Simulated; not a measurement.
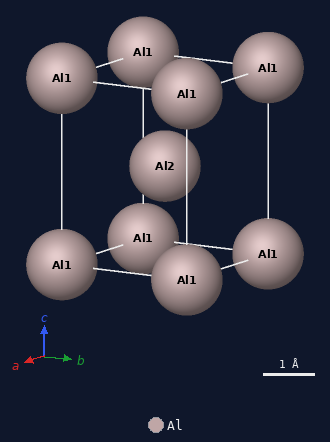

Figure 1. The structure as given in the input (spheres-only view of the reduced cell, seen at an oblique angle; atoms are numbered from 1 in the order of the input).

**Al: geometry relaxation**

The run: geometry relaxation of Al (I4/mmm, 2 atoms in the cell). Method and program: DFT r2SCAN, scalar-relativistic, plane waves, PAW, no spin polarisation.

The structure derives from a Materials Project entry. It belongs to a series of runs on one base structure; here: film's bulk on the substrate's plane, third vector and atoms relaxed. Figures and captions count atoms from 1; the log counts them from 0 in places.

**Input file**
```yaml
crystal:
  lattice:
    - [3.8101770348, 0.0, 0.0]
    - [0.0, 3.8101770348, 0.0]
    - [-1.9050885174, 0.0, 2.1116288219]
  atoms:
    - { symbol: Al, position: [0.0, 0.0, 0.0] }
    - { symbol: Al, position: [0.5, 0.5, 0.0] }
basis:
  ecutwfc: 500
kpoints:
  mp_grid: { grid: [9, 9, 16] }
hamiltonian:
  xc: r2scan
scf:
  occupations: { method: gaussian, width: 0.1 }
output:
  forces: true
  stress: true
  eigenvalues: true
relax:
  adjacent_minimum: "off"
  f_tol: 0.01
  max_steps: 50
  cell: { fix: [a, b, gamma], stress_tol: 0.1 }
```

Hardware: 8 threads of Intel Xeon @ 2.70GHz, 189 GiB of memory available, shared host.

Command:
```bash
dft run input.yaml --threads 8 --pin off --max-ram 20480MiB --backend cpu --events-out ev --progress --plain --runs-dir out
```

**Output**
```
Warning: crystal.symmetry: narrowed to the stabiliser of the k-point mesh — unitary ops 16 → 8; excluded 8 operations that carry a point of the 9×9×16 mesh (shift [0, 0, 0]) off the mesh (the run samples exactly the mesh kpoints.mp_grid names, as under crystal.symmetry.detect: false, and its converged state has the mesh's symmetry, not the crystal's; ε∞, the Born charges and the force constants of a linear response (`dielectric:` by the response, `phonons.method: dfpt`) are averaged over those of the crystal's operations that the state keeps within a tolerance, where `mesh_tensors`, `unaveraged_element` or `gamma_mean_max_change_ev_ang2` stands beside them; a row that `dielectric.field_direction` solves alone is averaged likewise, with nothing beside; a Γ-centred mesh of equal divisions is mapped onto itself by every operation and keeps the whole group, as does a half-shifted one under kpoints.further_shifts: images)
Engine: dft, x86_64-unknown-linux-gnu
Pseudopotentials: kind: paw
Pseudopotential: Al, paw, valence charge 3, recommended cutoff 500 eV (meta_gga), Al.paw
Functional definition: r2SCAN
  parameter k0 = 0.174
  parameter k1 = 0.065
  parameter a1 = 4.9479
  exchange = r2scan_x(k0 = k0, k1 = k1, a1 = a1)
  correlation = r2scan_c
Crystal: 2 atoms, lattice volume = 30.655 Å³
Basis set: ecut = 500 eV, 761 PW (Γ), exchange–correlation on 120×120×96 points (64 copies of the dense FFT grid, shifted against one another)
Bands: 7, of which v1, the nominal top of the filled ones, is band 3 counted from 1 (2 counted from 0)
Symmetry: 8 space group operations
k-points: 365 of 1296
Non-local potential: Al, projectors of the file, l = 0: 2, l = 1: 2, l = 2: 1
PAW form: soft (Blöchl's): semilocal exchange-correlation on the pseudo side does not see the compensation charge
PAW frozen core: Al, regenerated for the run's functional (the file was generated under x = pbe(κ = 0.804, μ = 0.2195149727645171), c = pbe(β = 0.06672455060314922))
PAW one-centre angular grid: Al, 302 points (default); XC on 160 Gauss nodes
Initial density: superposition of atomic densities (neutral atoms: chi_scale 0, normalization atom), corrected by the library's trained network
Initial wavefunctions: pseudopotential atomic-orbital guess
Functional: x = r2scan, c = r2scan; τ floored in thin density (d = 2e-4 eV/Å³)
SCF iter   1: F=—  HF=-1080.746370 eV  |F-HF|=—  |Δ(HF+E_count)|=         —  Δρ=3.08e-3  dr2=3.09e-3  dr2_τ=1.13e-2  ethr=1.77e-3  ⟨swp⟩=5.2  Hψ=20252  notcnv=0
preconditioner: auto → none  [metal: Δε(μ)=0.025 eV  Ē_g=10.009 eV  σ=0.100 eV  W_gap=0.14  n_scr=2 (ndim 8)  ℏωp=16.4 eV  f_vac=0.000  D(μ)=0.50/eV (n_scr^D=2)  sad-step TF]
SCF iter   2: F=—  HF=-1080.759881 eV  |F-HF|=—  |Δ(HF+E_count)|=   1.35e-2  Δρ=2.81e-3  dr2=2.61e-3  dr2_τ=6.91e-6  ethr=5.15e-5  ⟨swp⟩=2.0  Hψ=7950  notcnv=0  defer=78
SCF iter   3: F=—  HF=-1080.759343 eV  |F-HF|=—  |Δ(HF+E_count)|=   5.38e-4  Δρ=3.00e-4  dr2=1.48e-5  dr2_τ=2.60e-6  ethr=4.35e-5  ⟨swp⟩=1.0  Hψ=2477  notcnv=0  defer=78
SCF iter   4: F=—  HF=-1080.759361 eV  |F-HF|=—  |Δ(HF+E_count)|=   1.86e-5  Δρ=1.18e-4  dr2=1.95e-6  dr2_τ=1.97e-7  ethr=2.46e-7  ⟨swp⟩=2.1  Hψ=3571  notcnv=0  defer=78
iter 5 did not close the SCF: its close was put off for the readings that it lacked (scf_convergence_deferred on its scf_iter line)
SCF iter   5: F=-1080.759363 eV  HF=-1080.759363 eV  |F-HF|=1.05e-8  |Δ(HF+E_count)|=   1.53e-6  Δρ=8.49e-6  dr2=1.59e-8  dr2_τ=1.53e-10  ethr=3.25e-8  ⟨swp⟩=2.2  Hψ=3548  notcnv=0  defer=78
SCF iter   6: F=-1080.759363 eV  HF=-1080.759363 eV  |F-HF|=5.39e-11  |Δ(HF+E_count)|=   1.11e-8  Δρ=2.23e-6  dr2=1.44e-9  dr2_τ=6.32e-12  ethr=2.65e-10  ⟨swp⟩=2.8  Hψ=8517  notcnv=0
SCF 1 converged in 6 iterations: F = -1080.759363 eV  dr2 = 1.44e-9
  greatest PAW one-centre occupation: 0.444 electrons in one spin orbital (limit 2), on the Al atom at site 1 (counted from 0), in its partial waves of l = 0
relax step   1: F+E_penalty+E_count = -1080.75936289 eV  Δ(F+E_penalty+E_count) = +0.000e0 eV  max|allowed force component| = 4.930e-32 eV/Å  Δτ_max = 0.0000 Å  P = +4.905 GPa  Ω = 30.655 Å³  fix = [a, b, gamma]  reactions: a +7.989, b +8.143 GPa  (6 SCF iters, dr2 threshold 1.00e-7 eV, accepted)
Crystal: 2 atoms, lattice volume = 30.386 Å³
Basis set: ecut = 500 eV, 753 PW (Γ), exchange–correlation on 120×120×96 points (64 copies of the dense FFT grid, shifted against one another)
Initial density: handed on by an earlier stage of this run
Initial wavefunctions: those handed on with the density
iter 1 solved again at ethr=5.86e-7 eV; its pass at ethr=3.10e-3 eV (dr2=3.52e-5 eV) is discarded
SCF iter   1: F=—  HF=-1080.760257 eV  |F-HF|=—  |Δ(HF+E_count)|=         —  Δρ=3.42e-4  dr2=3.35e-5  dr2_τ=1.51e-5  ethr=5.86e-7  ⟨swp⟩=2.0  Hψ=23494  notcnv=0
preconditioner: auto → none  [metal: Δε(μ)=0.013 eV  Ē_g=10.082 eV  σ=0.100 eV  W_gap=0.08  n_scr=2 (ndim 8)  ℏωp=16.5 eV  f_vac=0.000  D(μ)=0.47/eV (n_scr^D=2)]
SCF iter   2: F=—  HF=-1080.760250 eV  |F-HF|=—  |Δ(HF+E_count)|=   7.00e-6  Δρ=1.91e-4  dr2=1.06e-5  dr2_τ=6.88e-8  ethr=5.59e-7  ⟨swp⟩=2.3  Hψ=3665  notcnv=0
SCF iter   3: F=-1080.760245 eV  HF=-1080.760245 eV  |F-HF|=1.11e-8  |Δ(HF+E_count)|=   4.92e-6  Δρ=2.48e-5  dr2=1.73e-7  dr2_τ=1.49e-9  ethr=3.33e-9  ⟨swp⟩=3.2  Hψ=8830  notcnv=0
SCF 2 converged in 3 iterations: F = -1080.760245 eV  dr2 = 1.73e-7
relax step   2: F+E_penalty+E_count = -1080.76024533 eV  Δ(F+E_penalty+E_count) = -8.824e-4 eV  max|allowed force component| = 7.396e-32 eV/Å  Δτ_max = 0.0000 Å  P = +5.713 GPa  Ω = 30.386 Å³  energy of the carried Pulay correction = +5.432e-6 eV  fix = [a, b, gamma]  reactions: a +8.257, b +8.484 GPa  (3 SCF iters, dr2 threshold 2.00e-7 eV, accepted)
Crystal: 2 atoms, lattice volume = 30.444 Å³
iter 1 solved again at ethr=4.36e-8 eV; its pass at ethr=3.10e-3 eV (dr2=2.62e-6 eV) is discarded
SCF iter   1: F=—  HF=-1080.760319 eV  |F-HF|=—  |Δ(HF+E_count)|=         —  Δρ=9.22e-5  dr2=2.53e-6  dr2_τ=7.40e-7  ethr=4.36e-8  ⟨swp⟩=2.1  Hψ=22594  notcnv=0
preconditioner: auto → none  [metal: Δε(μ)=0.015 eV  Ē_g=10.069 eV  σ=0.100 eV  W_gap=0.08  n_scr=2 (ndim 8)  ℏωp=16.5 eV  f_vac=0.000  D(μ)=0.48/eV (n_scr^D=2)]
SCF iter   2: F=—  HF=-1080.760319 eV  |F-HF|=—  |Δ(HF+E_count)|=   6.23e-7  Δρ=5.09e-5  dr2=7.69e-7  dr2_τ=3.65e-9  ethr=4.22e-8  ⟨swp⟩=2.0  Hψ=3642  notcnv=0
SCF iter   3: F=-1080.760319 eV  HF=-1080.760319 eV  |F-HF|=7.51e-10  |Δ(HF+E_count)|=   2.96e-7  Δρ=6.06e-6  dr2=1.05e-8  dr2_τ=8.72e-11  ethr=3.33e-9  ⟨swp⟩=2.8  Hψ=7956  notcnv=0
SCF 3 converged in 3 iterations: F = -1080.760319 eV  dr2 = 1.05e-8
relax step   3: F+E_penalty+E_count = -1080.76031905 eV  Δ(F+E_penalty+E_count) = -7.371e-5 eV  max|allowed force component| = 1.849e-32 eV/Å  Δτ_max = 0.0000 Å  P = +5.530 GPa  Ω = 30.444 Å³  energy of the carried Pulay correction = +4.246e-6 eV  fix = [a, b, gamma]  reactions: a +8.206, b +8.398 GPa  (3 SCF iters, dr2 threshold 2.00e-7 eV, accepted)
Initial wavefunctions: pseudopotential atomic-orbital guess (no wavefunctions were taken with the density)
iter 1 solved again at ethr=1.70e-9 eV; its pass at ethr=3.10e-3 eV (dr2=1.02e-7 eV) is discarded
SCF iter   1: F=—  HF=-1080.760315 eV  |F-HF|=—  |Δ(HF+E_count)|=         —  Δρ=6.31e-6  dr2=1.06e-8  dr2_τ=2.60e-10  ethr=1.70e-9  ⟨swp⟩=3.3  Hψ=28466  notcnv=0
SCF iter   2: F=—  HF=-1080.760315 eV  |F-HF|=—  |Δ(HF+E_count)|=  4.70e-10  Δρ=3.09e-6  dr2=2.48e-9  dr2_τ=4.78e-12  ethr=1.76e-10  ⟨swp⟩=1.0  Hψ=2556  notcnv=0
SCF iter   3: F=-1080.760315 eV  HF=-1080.760315 eV  |F-HF|=1.82e-12  |Δ(HF+E_count)|=  2.22e-10  Δρ=7.17e-8  dr2=1.00e-12  dr2_τ=6.37e-14  ethr=1.33e-12  ⟨swp⟩=3.3  Hψ=9289  notcnv=0
SCF 4 converged in 3 iterations: F = -1080.760315 eV  dr2 = 1.00e-12
relax step   4: F+E_penalty+E_count = -1080.76031462 eV  Δ(F+E_penalty+E_count) = +4.426e-6 eV  max|allowed force component| = 2.465e-32 eV/Å  Δτ_max = 0.0000 Å  P = +5.530 GPa  Ω = 30.444 Å³  fix = [a, b, gamma]  reactions: a +8.206, b +8.398 GPa  stress off target by 2.46e-2 GPa on what of the cell is left free  SCF on the basis re-selected at this cell (its energy is not comparable with the rows above)  (3 SCF iters)
```

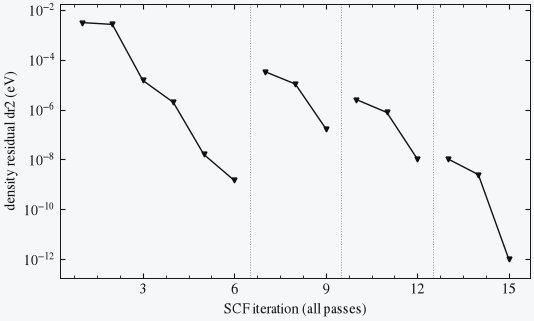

Figure 2. Convergence of the self-consistent field: density residual dr2 against the SCF iteration. The dotted lines part the SCF passes of the relaxation: geometry steps, rejected trials and re-solves on a re-selected basis. The passes take 6, 3, 3 and 3 iterations.

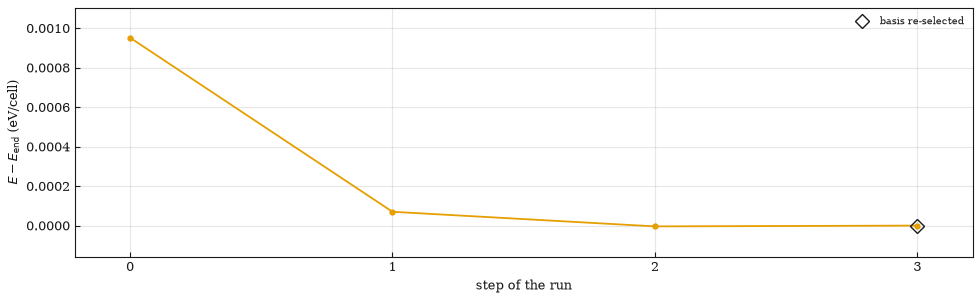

Figure 3. Progress of the relaxation, step by step (the first geometry is step 0 here and step 1 in the log).

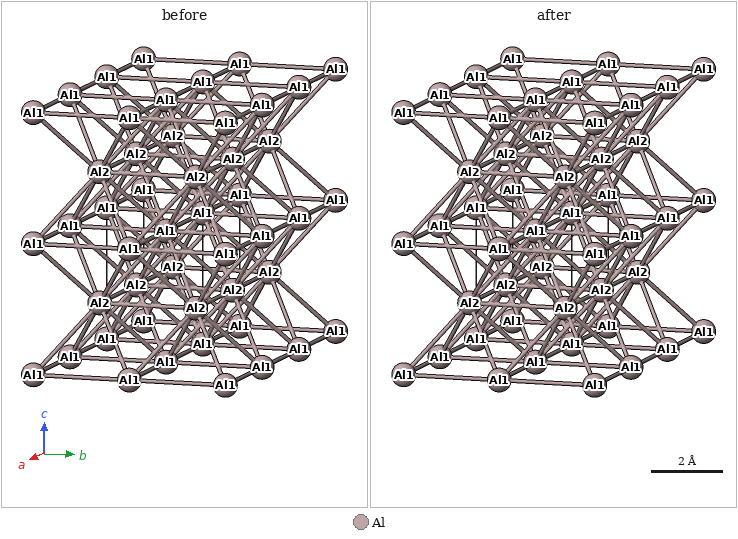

Figure 4. Before (left) and after (right) the relaxation, at one scale (ball-and-stick view of the reduced cell, repeated 3 × 2 × 2, seen slightly off an axis). No atom moves by more than 0.005 Å relative to the cell. Cell: a 2.844 → 2.834 Å (−0.3 %), b 2.844 → 2.832 Å (−0.4 %), c stays at 3.810 Å, γ 95.9° → 95.5°. Volume −0.7 %. Distances before and after: Al1–Al1 2.844 → 2.832 Å. The space group, which depends on the tolerance, stays I4/mmm (No. 139). After 2 geometry steps the energy has fallen by 1.0 meV per cell of the calculation. All forces vanish by symmetry, so only the cell relaxes. Pressure: 4.91 GPa at the start and 5.53 GPa at the end. A last SCF at the same geometry on a re-selected plane-wave basis shifts the energy by +0.0 meV per cell of the calculation. (Atoms are counted from 1 in the order of the input.)

```
basis re-selected at this cell: Δ(F+E_penalty+E_count) = +4.426e-6 eV, ΔP = +0.000 GPa vs the last step (what re-selecting the basis moved, of the pressure what is left beyond the Pulay correction that the steps carried, after the strain that the cell walked since its last selection, with what the two solves' SCF thresholds leave and, on support functions, any second-order correction that the steps lacked; it is no measure of the basis error at this ecutwfc). This SCF's stress stands 2.46e-2 GPa from its target on what of the cell is left free (relax.cell.stress_tol is 1.00e-1 GPa) and its largest allowed force component is 2.47e-32 eV/Å (relax.f_tol is 1.00e-2 eV/Å): within both
SCF converged after 3 iterations
Free energy (F): -1080.760315 eV
Harris-Foulkes:  -1080.760315 eV  (|F-HF|=1.82e-12)
Internal energy: -1080.757930 eV  (E = F + TS)
E sigma→0 (E₀):  -1080.759122 eV
Entropy (-TS):   -0.002385 eV (-1.193 meV/atom)
Fermi energy:    8.828403 eV
--- Per-component energies (eV) ---
  E_band       = 23.303383
  E_kinetic    = 48.509964
  E_local      = 22.865317  (includes V_loc(G=0)·N_el)
  E_nonlocal   = 19.647710
  E_hartree    = 0.269801
  E_xc         = -74.485781
  E_vxc        = -63.712510  (∫ρ·V_xc dr)
  E_paw        = -946.445876  (= ΣΔE_a)
  E_vpaw       = -7.028304  (= ΣTr[D̂ρ^β])
  E_aug_tail   = -0.000002  (compensation charges beyond the density's cutoff)
  E_vtau       = 2.481607  (kinetic-family band-sum trace: ∫τ·v_τ [+ j·A + Jᵃ·Aᵃ] dr)
  E_ewald      = -150.998846
  E_core_change = -0.120216  (= ΣΔE_core)
  E_smearing   = -0.002385  (= −TS)
  E_closure    = -0.000000  (closes the sum)
  Σ components = -1080.760315   (vs F -1080.760315, Δ=0.00e0)
--- Forces (eV/Å), atoms counted from 1 ---
  atom   1  Al     0.00000000    -0.00000000     0.00000000
  atom   2  Al     0.00000000    -0.00000000     0.00000000
  max |Σ_I F_I| component: 1.48e-31 eV/Å
--- Stress (GPa, compression-positive) ---
        8.205942       0.000000      -0.019241
        0.000000       8.398000       0.000000
       -0.019241       0.000000      -0.014150
  P = ⅓ Tr σ = 5.5299 GPa (55.299 kbar)
--- Band table (eV; the first three rows and the last of 365) ---
  k-point 0: bands = ["-3.5865", "6.0370", "7.8358", "14.0201", "14.3384", "15.0476", "19.0021"]
  k-point 1: bands = ["-3.4472", "6.1633", "7.9572", "12.2581", "14.3083", "16.3570", "19.9513"]
  k-point 2: bands = ["-3.0301", "6.5425", "8.3059", "10.6038", "13.0022", "18.7785", "19.8306"]
  k-point 364: bands = ["1.4923", "2.6295", "5.7862", "6.8987", "16.3502", "17.3861", "20.4654"]
--- Relaxed structure (3 steps of the walk, 3 accepted, 1 SCFs on fresh bases) ---
  F+E_penalty+E_count = -1080.76031462 eV   max|allowed force component| = 2.465e-32 eV/Å   (the final SCF, on the basis selected at the relaxed cell)
  cell:  # Å, volume = 30.4442 Å³
    - [3.8101767369254502, 0.0, -0.0015066218394614978]
    - [0.0, 3.8101770348, 0.0]
    - [-1.9059233496383643, 0.0, 2.0978312634904963]
  atoms:
    - { symbol: Al, position: [0.0, 0.0, 0.0] }
    - { symbol: Al, position: [0.5, 0.5, 0.0] }
```

**Trajectory as extended XYZ (Å, eV, eV/Å), 4 frames, from step=1 to step=4**
```
2
Lattice="3.8102 0.0000 0.0000 0.0000 3.8102 0.0000 -1.9051 0.0000 2.1116" Properties=species:S:1:pos:R:3:forces:R:3 step=1 energy=-1080.75936 pressure_GPa=4.91
Al    0.0000    0.0000    0.0000    0.0000   0.0000   0.0000
Al    1.9051    1.9051    0.0000    0.0000   0.0000   0.0000
2
Lattice="3.8102 0.0000 -0.0004 0.0000 3.8102 0.0000 -1.9053 0.0000 2.0933" Properties=species:S:1:pos:R:3:forces:R:3 step=2 energy=-1080.76024 pressure_GPa=5.71
Al    0.0000    0.0000    0.0000    0.0000   0.0000   0.0000
Al    1.9051    1.9051   -0.0002    0.0000   0.0000   0.0000
2
Lattice="3.8102 0.0000 -0.0015 0.0000 3.8102 0.0000 -1.9059 0.0000 2.0978" Properties=species:S:1:pos:R:3:forces:R:3 step=3 energy=-1080.76032 pressure_GPa=5.53
Al    0.0000    0.0000    0.0000    0.0000   0.0000   0.0000
Al    1.9051    1.9051   -0.0008    0.0000   0.0000   0.0000
2
Lattice="3.8102 0.0000 -0.0015 0.0000 3.8102 0.0000 -1.9059 0.0000 2.0978" Properties=species:S:1:pos:R:3:forces:R:3 step=4 energy=-1080.76031 pressure_GPa=5.53
Al    0.0000    0.0000    0.0000    0.0000   0.0000   0.0000
Al    1.9051    1.9051   -0.0008    0.0000   0.0000   0.0000
```

**Results in brief**

```csv
quantity,value
outcome,converged
space group (tolerance 0.01 Å),I4/mmm (139)
electrons treated,6
free energy,−1080.7603 eV
Fermi energy,8.828 eV
gap on the k-point mesh,none (metallic)
pressure,5.53 GPa
final volume,30.44 Å³
largest force (length of the vector) at the end,under 0.001 eV/Å
final cell,"a = 3.810 Å, b = 3.810 Å, c = 2.834 Å, α = 90.00°, β = 132.28°, γ = 90.00°"
wall time,10 s (CPU time 65 s)
peak memory,0.6 GiB
```

**Notes**

The program warns: the k-point mesh lowers the symmetry that the run can use.
